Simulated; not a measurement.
```cif
data_structure
_symmetry_space_group_name_H-M 'P 1'
_symmetry_Int_Tables_number 1
_cell_length_a 3.8417
_cell_length_b 3.8417
_cell_length_c 32.2789
_cell_angle_alpha 90.000
_cell_angle_beta 90.000
_cell_angle_gamma 90.000
_cell_volume 476.40
loop_
_atom_site_label
_atom_site_type_symbol
_atom_site_fract_x
_atom_site_fract_y
_atom_site_fract_z
_atom_site_occupancy
Tl1 Tl 0.00000 0.00000 0.52774 1
Tl2 Tl 0.50000 0.50000 0.58349 1
Tl3 Tl 0.00000 0.00000 0.64390 1
Tl4 Tl 0.50000 0.50000 0.70221 1
Tl5 Tl 0.00000 0.00000 0.75749 1
```

Computed without spin polarisation.

The calculation used DFT PBEsol, scalar-relativistic, plane waves, PAW.

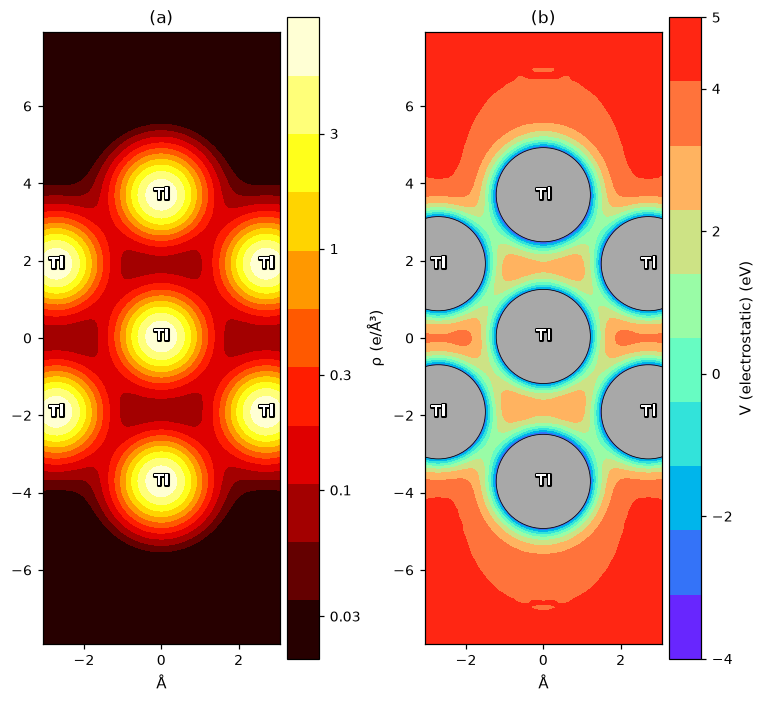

Tl (slab). (a) valence electron density; (b) electrostatic potential (local pseudopotential plus Hartree) felt by an electron on the (11̄0) plane of the calculation cell, a cut from vacuum to vacuum. Grey discs cover the atomic cores in the potential map.

Core electrons are frozen (PAW), and the valence fields are smoothed inside the atomic spheres.

Question: What do the fields say about this system?

Answer: The section cuts through Tl sites. Tl–Tl (3.25 Å): the density is about 0.15 e/Å³ at the midpoint. Tl–Tl (3.30 Å): ρ is about 0.14 e/Å³ halfway. The density dies away to nearly zero in the vacuum. Outside the cores the potential energy rises away from the atoms and is highest in the vacuum; its zero is arbitrary.

Question: Metal or insulator at this level of theory?

Answer: It has no gap at the Fermi level in this calculation.

Timing: the PBEsol single point behind this (5 atoms in its input) took 3.8 s (wall time) on 4 threads of Intel Xeon 6975P-C (Granite Rapids), with a peak memory of 0.86 GiB. The command was `dft run input.yaml --threads 4 --pin off --max-ram 10240MiB --backend cpu --events-out ev --progress --plain --runs-dir out`. The host was shared with other jobs. The program was a development build.
